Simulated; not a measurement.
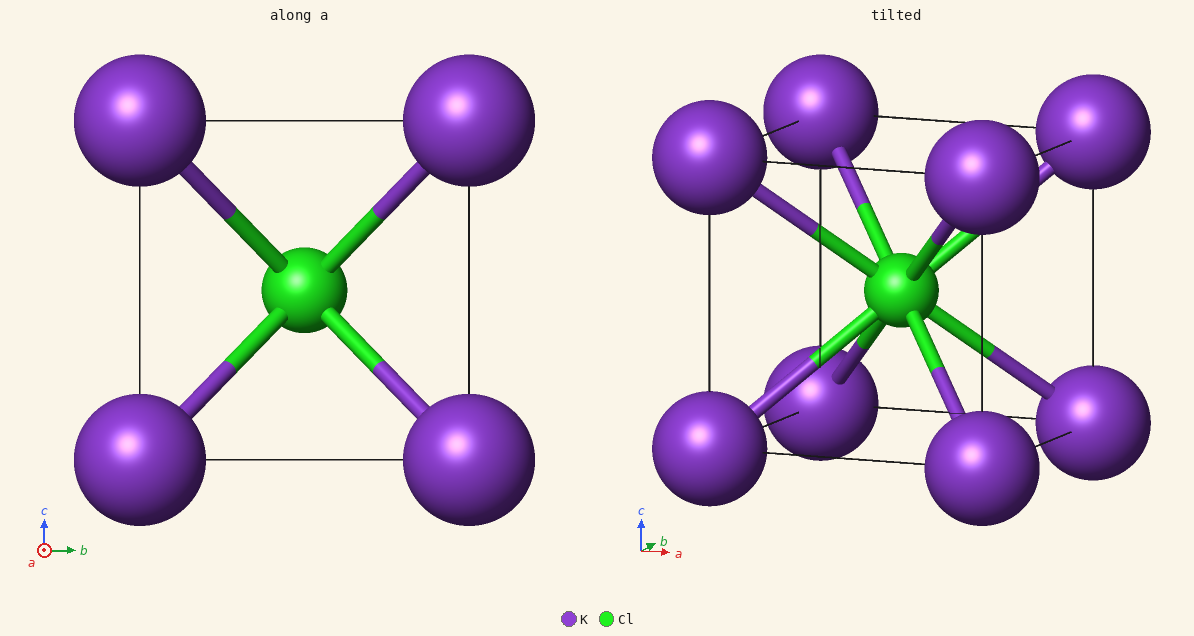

An orthographic ball-and-stick view of the structure, along the a axis and slightly off an axis. The edges of the simulation cell are marked.

Here is the input:
```yaml
crystal:
  lattice:
    - [3.839196, 0.0, 0.0]
    - [0.0, 3.72402012, 0.0]
    - [0.0, 0.0, 3.839196]
  atoms:
    - { symbol: K, position: [0.0, 0.0, 0.0] }
    - { symbol: Cl, position: [0.5, 0.5, 0.5] }
basis:
  ecutwfc: 420
kpoints:
  mp_grid: { grid: [6, 6, 6] }
hamiltonian:
  xc: lda
scf:
  occupations: { method: gaussian, width: 0.05 }
output:
  forces: true
  stress: true
  eigenvalues: true
```

The numbers come from an electronic-structure code, DFT LDA, scalar-relativistic, plane waves, PAW, using a kinetic-energy cutoff of 420 eV, k-points on a 6×6×6 grid, Gaussian smearing of 0.05 eV, no spin polarisation.

**Classify it as metallic or gapped, with the value.**

An insulator at this level, with a gap of 4.38 eV on the k-mesh (the true edges may lie between mesh points, so the gap can be somewhat smaller).

**What is the pressure at this volume?**

The computed pressure is -2.8 GPa (stretched: it would shrink).

Its origin is a structure listed in the Materials Project. The cell was then strained or its atoms displaced on purpose. It was run through an electronic-structure code as a DFT input.

Timing: the LDA single point behind this (2 atoms in its input) took 1.3 s of wall time on one thread (processor not recorded). The program was a development build.
